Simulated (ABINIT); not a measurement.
Run report: Ru, optical-spectrum calculation (part 2 of 2)

Continued. System: Ru (P6₃/mmc, 2 atoms in the cell). Method: Kohn-Sham DFT of a periodic cell, PBEsol, PseudoDojo NC SR PBEsol v0.4.1 standard, no spin polarisation (ABINIT 10.8.3); cutoff 1142.88 eV, 18×18×10 k-mesh, Gaussian smearing of 0.136 eV. The structure derives from an entry of the Crystallography Open Database.

Geometry of the input (Å; fractional positions):
```
2.6916  0.0000  0.0000
-1.3458  2.3310  0.0000
0.0000  0.0000  4.2527
Ru 0.6667  0.3333  0.7500
Ru 0.3333  0.6667  0.2500
```

## The program's output, continued
```
--- !ResultsGS
iteration_state: {dtset: 1, }
comment   : Summary of ground state results
lattice_vectors:
- [  5.0863265,   0.0000000,   0.0000000, ]
- [ -2.5431632,   4.4048879,   0.0000000, ]
- [  0.0000000,   0.0000000,   8.0364184, ]
lattice_lengths: [   5.08633,    5.08633,    8.03642, ]
lattice_angles: [ 90.000,  90.000, 120.000, ] # degrees, (23, 13, 12)
lattice_volume:   1.8005353E+02
convergence: {deltae: -2.274E-13, res2:  1.389E-13, residm:  1.536E-04, diffor: null, }
etotal    :  -2.02048726E+02
entropy   :   0.00000000E+00
fermie    :   6.59497907E-01
cartesian_stress_tensor: # hartree/bohr^3
- [ -8.98607999E-06,   1.69010050E-12,   0.00000000E+00, ]
- [  1.69010050E-12,  -8.98587210E-06,   0.00000000E+00, ]
- [  0.00000000E+00,   0.00000000E+00,   8.45319502E-06, ]
pressure_GPa:   9.3351E-02
xred      :
- [  6.6667E-01,   3.3333E-01,   7.5000E-01, Ru]
- [  3.3333E-01,   6.6667E-01,   2.5000E-01, Ru]
cartesian_forces: # hartree/bohr
- [  2.03285371E-26,   1.17366864E-26,  -6.54405043E-32, ]
- [ -2.03285371E-26,  -1.17366864E-26,   6.54405043E-32, ]
force_length_stats: {min:   2.34733728E-26, max:   2.34733728E-26, mean:   2.34733728E-26, }
...

 Integrated electronic density in atomic spheres:
 ------------------------------------------------
 Atom  Sphere_radius  Integrated_density
    1        2.00000         12.88690263
    2        2.00000         12.88690263
================================================================================

 ----iterations are completed or convergence reached----

 Mean square residual over all n,k,spin=   11.442E-08; max=  15.356E-05
 reduced coordinates (array xred) for    2 atoms
       0.666666666667      0.333333333333      0.750000000000
       0.333333333333      0.666666666667      0.250000000000
 rms dE/dt=  6.2926E-26; max dE/dt=  1.3786E-25; dE/dt below (all hartree)
    1      -0.000000000000      0.000000000000      0.000000000000
    2       0.000000000000      0.000000000000     -0.000000000000

 cartesian coordinates (angstrom) at end:
    1      1.34578402905670     0.77698876944456     3.18951708534199
    2     -0.00000000006573     1.55397753888912     1.06317236178066

 cartesian forces (hartree/bohr) at end:
    1      0.00000000000000     0.00000000000000    -0.00000000000000
    2     -0.00000000000000    -0.00000000000000     0.00000000000000
 frms,max,avg= 1.3552358E-26 2.0328537E-26   0.000E+00  0.000E+00  0.000E+00 h/b

 cartesian forces (eV/Angstrom) at end:
    1      0.00000000000000     0.00000000000000    -0.00000000000000
    2     -0.00000000000000    -0.00000000000000     0.00000000000000
 frms,max,avg= 6.9689027E-25 1.0453354E-24   0.000E+00  0.000E+00  0.000E+00 e/A
 length scales=  5.086326479200  5.086326469400  8.036418353600 bohr
              =  2.691568058179  2.691568052993  4.252689447123 angstroms
 Fermi (or HOMO) energy (hartree) =   0.65950   Average Vxc (hartree)=  -0.54575
 Eigenvalues (hartree) for nkpt= 185  k points:
 kpt#   1, nband= 20, wtk=  0.00062, kpt=  0.0000  0.0000  0.0500 (reduced coord)
  -2.02710   -2.01902   -0.94461   -0.90819   -0.90819   -0.90157   -0.90157   -0.90011
   0.36040    0.42530    0.56037    0.56037    0.56792    0.58657    0.58657    0.60836
   0.60836    0.70244    0.70495    0.70495
      occupation numbers for kpt#   1
   2.00000    2.00000    2.00000    2.00000    2.00000    2.00000    2.00000    2.00000
   2.00000    2.00000    2.00000    2.00000    2.00000    2.00000    2.00000    2.00000
   2.00000    0.00000    0.00000    0.00000
 prteigrs : prtvol=0 or 1, do not print more k-points.

--- !EnergyTerms
iteration_state     : {dtset: 1, }
comment             : Components of total free energy in Hartree
kinetic             :  6.51324232484991E+01
hartree             :  2.78731441007379E+01
xc                  : -3.39640590844175E+01
Ewald energy        : -1.64943390427232E+02
psp_core            :  7.19568685920959E+00
local_psp           : -1.18657780543842E+02
non_local_psp       :  1.53157890101865E+01
internal            : -2.02048186836858E+02
'-kT*entropy'       : -5.38861560659909E-04
total_energy        : -2.02048725698419E+02
total_energy_eV     : -5.49802591548795E+03
band_energy         : -1.05001596521537E+01
...

 Cartesian components of stress tensor (hartree/bohr^3)
  sigma(1 1)= -8.98607999E-06  sigma(3 2)=  0.00000000E+00
  sigma(2 2)= -8.98587210E-06  sigma(3 1)=  0.00000000E+00
  sigma(3 3)=  8.45319502E-06  sigma(2 1)=  1.69010050E-12

-Cartesian components of stress tensor (GPa)         [Pressure=  9.3351E-02 GPa]
- sigma(1 1)= -2.64379601E-01  sigma(3 2)=  0.00000000E+00
- sigma(2 2)= -2.64373485E-01  sigma(3 1)=  0.00000000E+00
- sigma(3 3)=  2.48701584E-01  sigma(2 1)=  4.97244735E-08

================================================================================
== DATASET  2 ==================================================================

--- !DatasetInfo
iteration_state: {dtset: 2, }
dimensions: {natom: 2, nkpt: 185, mband: 32, nsppol: 1, nspinor: 1, nspden: 1, mpw: 2388, }
cutoff_energies: {ecut:  42.0, pawecutdg:  -1.0, }
electrons: {nelect:   3.20000000E+01, charge:   0.00000000E+00, occopt:   7.00000000E+00, tsmear:   4.99790782E-03, }
meta: {optdriver: 0, ionmov: 0, optcell: 0, iscf: -3, paral_kgb: 0, }
...

 mkfilename : getden/=0, take file _DEN from output of DATASET   1.

 Real(R)+Recip(G) space primitive vectors, cartesian coordinates (Bohr,Bohr^-1):
 R(1)=  5.0863265  0.0000000  0.0000000  G(1)=  0.1966055  0.1135103  0.0000000
 R(2)= -2.5431632  4.4048879  0.0000000  G(2)=  0.0000000  0.2270205  0.0000000
 R(3)=  0.0000000  0.0000000  8.0364184  G(3)=  0.0000000  0.0000000  0.1244335
 Unit cell volume ucvol=  1.8005353E+02 bohr^3
 Angles (23,13,12)=  9.00000000E+01  9.00000000E+01  1.20000000E+02 degrees

 getcut: wavevector=  0.0000  0.0000  0.0000  ngfft=  30  30  48
         ecut(hartree)=     42.000   => boxcut(ratio)=   2.02325
--------------------------------------------------------------------------------

================================================================================

--- !BeginCycle
iteration_state: {dtset: 2, }
solver: {iscf: -3, nstep: 120, nline: 4, wfoptalg: 0, }
tolerances: {tolwfr: 1.00E-12, }
...

     iter   Etot(hartree)      deltaE(h)  residm     vres2
 Non-SCF case, kpt    1 (  0.00000  0.00000  0.05000), residuals and eigenvalues=
  1.08E-13  6.13E-13  1.39E-13  5.39E-13  3.03E-13  2.22E-13  8.73E-13  2.83E-13
  2.81E-13  2.61E-13  1.05E-13  1.46E-13  2.79E-13  2.07E-13  9.90E-14  2.05E-13
  3.07E-13  5.37E-14  5.14E-13  4.31E-13  1.95E-13  5.91E-13  1.85E-13  5.70E-13
  4.75E-13  3.57E-13  5.53E-13  6.32E-13  3.47E-13  2.15E-11  1.63E-09  9.83E-08
 -2.0271E+00 -2.0190E+00 -9.4461E-01 -9.0819E-01 -9.0819E-01 -9.0157E-01
 -9.0157E-01 -9.0011E-01  3.6040E-01  4.2530E-01  5.6037E-01  5.6037E-01
  5.6792E-01  5.8657E-01  5.8657E-01  6.0836E-01  6.0836E-01  7.0244E-01
  7.0495E-01  7.0495E-01  1.0506E+00  1.2094E+00  1.3136E+00  1.3292E+00
  1.4881E+00  1.4881E+00  1.5381E+00  1.5381E+00  1.5875E+00  1.6245E+00
  1.6245E+00  1.7708E+00
 prteigrs : prtvol=0 or 1, do not print more k-points.

--- !ResultsGS
iteration_state: {dtset: 2, }
comment   : Summary of ground state results
lattice_vectors:
- [  5.0863265,   0.0000000,   0.0000000, ]
- [ -2.5431632,   4.4048879,   0.0000000, ]
- [  0.0000000,   0.0000000,   8.0364184, ]
lattice_lengths: [   5.08633,    5.08633,    8.03642, ]
lattice_angles: [ 90.000,  90.000, 120.000, ] # degrees, (23, 13, 12)
lattice_volume:   1.8005353E+02
convergence: {deltae:  0.000E+00, res2:  0.000E+00, residm:  9.985E-13, diffor:  0.000E+00, }
etotal    :  -2.02048726E+02
entropy   :   0.00000000E+00
fermie    :   6.59497904E-01
cartesian_stress_tensor: null
pressure_GPa: null
xred      :
- [  6.6667E-01,   3.3333E-01,   7.5000E-01, Ru]
- [  3.3333E-01,   6.6667E-01,   2.5000E-01, Ru]
cartesian_forces: null
force_length_stats: {min: null, max: null, mean: null, }
...

 Integrated electronic density in atomic spheres:
 ------------------------------------------------
 Atom  Sphere_radius  Integrated_density
    1        2.00000         12.88690265
    2        2.00000         12.88690265
================================================================================

 ----iterations are completed or convergence reached----

 Mean square residual over all n,k,spin=   40.579E-14; max=  99.848E-14
 reduced coordinates (array xred) for    2 atoms
       0.666666666667      0.333333333333      0.750000000000
       0.333333333333      0.666666666667      0.250000000000

 cartesian coordinates (angstrom) at end:
    1      1.34578402905670     0.77698876944456     3.18951708534199
    2     -0.00000000006573     1.55397753888912     1.06317236178066
 length scales=  5.086326479200  5.086326469400  8.036418353600 bohr
              =  2.691568058179  2.691568052993  4.252689447123 angstroms
 Eigenvalues (hartree) for nkpt= 185  k points:
 kpt#   1, nband= 32, wtk=  0.00062, kpt=  0.0000  0.0000  0.0500 (reduced coord)
  -2.02710   -2.01902   -0.94461   -0.90819   -0.90819   -0.90157   -0.90157   -0.90011
   0.36040    0.42530    0.56037    0.56037    0.56792    0.58657    0.58657    0.60836
   0.60836    0.70244    0.70495    0.70495    1.05058    1.20938    1.31358    1.32918
   1.48807    1.48807    1.53815    1.53815    1.58754    1.62452    1.62452    1.77076
      occupation numbers for kpt#   1
   2.00000    2.00000    2.00000    2.00000    2.00000    2.00000    2.00000    2.00000
   2.00000    2.00000    2.00000    2.00000    2.00000    2.00000    2.00000    2.00000
   2.00000    0.00000    0.00000    0.00000    0.00000    0.00000    0.00000    0.00000
   0.00000    0.00000    0.00000    0.00000    0.00000    0.00000    0.00000    0.00000
 prteigrs : prtvol=0 or 1, do not print more k-points.

--- !EnergyTerms
iteration_state     : {dtset: 2, }
comment             : Components of total free energy in Hartree
kinetic             :  6.51324234523509E+01
hartree             :  2.78731441007379E+01
xc                  : -3.39640590844175E+01
Ewald energy        : -1.64943390427232E+02
psp_core            :  7.19568685920959E+00
local_psp           : -1.18657780543842E+02
non_local_psp       :  1.53157891324947E+01
internal            : -2.02048186510698E+02
'-kT*entropy'       : -5.38861562731935E-04
total_energy        : -2.02048725372261E+02
...

--- !EnergyTermsDC
iteration_state     : {dtset: 2, }
comment             : '"Double-counting" decomposition of free energy'
band_energy         : -1.05001597438177E+01
Ewald energy        : -1.64943390427232E+02
psp_core            :  7.19568685920959E+00
xc_dc               : -3.38003235240874E+01
internal            : -2.02048186835927E+02
'-kT*entropy'       : -5.38861562731935E-04
total_energy_dc     : -2.02048725697490E+02
...

================================================================================
== DATASET  3 ==================================================================

--- !DatasetInfo
iteration_state: {dtset: 3, }
dimensions: {natom: 2, nkpt: 185, mband: 28, nsppol: 1, nspinor: 1, nspden: 1, mpw: 2388, }
cutoff_energies: {ecut:  42.0, pawecutdg:  -1.0, }
electrons: {nelect:   3.20000000E+01, charge:   0.00000000E+00, occopt:   7.00000000E+00, tsmear:   4.99790782E-03, }
meta: {optdriver: 8, wfk_task: 7, }
...

 mkfilename : getwfk/=0, take file _WFK from output of DATASET   2.

--------------------------------------------------------------------------------

 Computation of velocity matrix elements (DDK)

 Parameters extracted from the Abinit header:
    ecut:     42.0
    nkpt:    3240
    mband:   32
    nsppol:  1
    nspinor: 1
    useylm:  0
    inclvkb: 2
    bmin: 1, bmax: 32
    Computing diagonal and off-diagonal matrix elements
    Between band index bmin: 1, bmax: 32

== END DATASET(S) ==============================================================
================================================================================

 -outvars: echo values of variables after computation  --------
            acell      5.0863264792E+00  5.0863264694E+00  8.0364183536E+00 Bohr
           etotal1    -2.0204872570E+02
           etotal2    -2.0204872570E+02
           etotal3     0.0000000000E+00
            fcart1     2.0328537107E-26  1.1736686402E-26 -6.5440504340E-32
                      -2.0328537107E-26 -1.1736686402E-26  6.5440504340E-32
            fcart3     0.0000000000E+00  0.0000000000E+00  0.0000000000E+00
                       0.0000000000E+00  0.0000000000E+00  0.0000000000E+00
            rprim      1.0000000000E+00  0.0000000000E+00  0.0000000000E+00
                      -5.0000000100E-01  8.6602540320E-01  0.0000000000E+00
                       0.0000000000E+00  0.0000000000E+00  1.0000000000E+00
           strten1    -8.9860799930E-06 -8.9858720994E-06  8.4531950245E-06
                       0.0000000000E+00  0.0000000000E+00  1.6901005032E-12
           strten3     0.0000000000E+00  0.0000000000E+00  0.0000000000E+00
                       0.0000000000E+00  0.0000000000E+00  0.0000000000E+00
           xangst      1.3457840291E+00  7.7698876944E-01  3.1895170853E+00
                      -6.5733329101E-11  1.5539775389E+00  1.0631723618E+00
             xred      6.6666666667E-01  3.3333333333E-01  7.5000000000E-01
                       3.3333333333E-01  6.6666666667E-01  2.5000000000E-01
 Calculation completed.
```

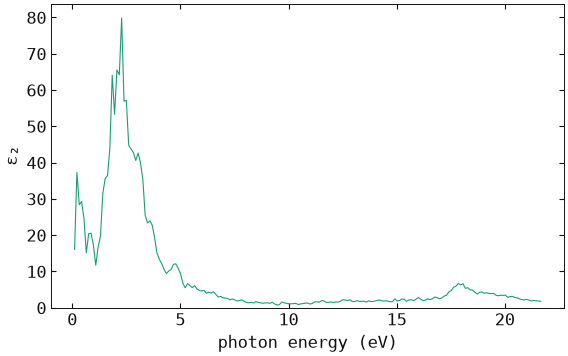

Figure 1. Imaginary part of the dielectric function (first component that the program prints). The highest peak, 79.8, lies at 2.29 eV.

## Results in brief

- outcome: converged
- space group (tolerance 0.01 Å): P6₃/mmc (194)
- electrons treated: 32
- free energy: −5498.0259 eV
- Fermi energy: 17.946 eV
- gap on the k-point mesh: none (metallic)
- pressure: 0.09 GPa
- largest force (length of the vector): under 0.001 eV/Å
- hardware: 4 threads of Intel Xeon (Sapphire Rapids), 16 GiB of memory available, shared host

Also noted for this run: Slow version without MPI-IO support. Processors send data to master. Points of doubt noted for this run: no intraband term.
